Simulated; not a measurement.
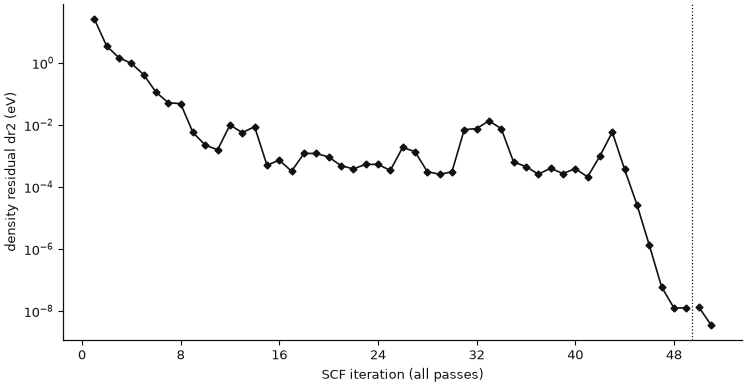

Plot: SCF iterations of a calculation: density residual dr2. Nd$_{2}$SO$_{2}$ (P-3m1, 5 atoms in the cell); DFT, PBE, PAW, plane waves, scalar-relativistic; cutoff 420 eV, 7×7×4 k-mesh, Fermi–Dirac smearing of 0.05 eV, collinear spins. Setting under test: parallel moments scaled by 0.1, free total moment. The dotted line parts a first SCF on fewer bands from the closing SCF on all bands, which starts from the first one's density. dr2 is the charge part; the magnetisation has a residual of its own.

It converged, after 51 iterations in all. There are 2 passes, of 49 and 2 iterations. In pass 1 (steps counted along the axis), the residual falls unevenly and jumps up by a factor of two or more 6 times on the way down, most sharply at step 31 (by a factor of about 25). After iteration 41 the program gave up density mixing and went on by direct minimisation of the free energy. The program keeps the magnetisation out of the quasi-Newton mixer until iteration 10 and then restarts the mixer with it. The state reached needn't be the lowest one. The residual starts near 30 and ends near 4 × 10⁻⁹ eV.

Cost: the run behind this (5 atoms in its input) took 83 s (wall time) on 2 threads (processor not recorded). The program was a development build.
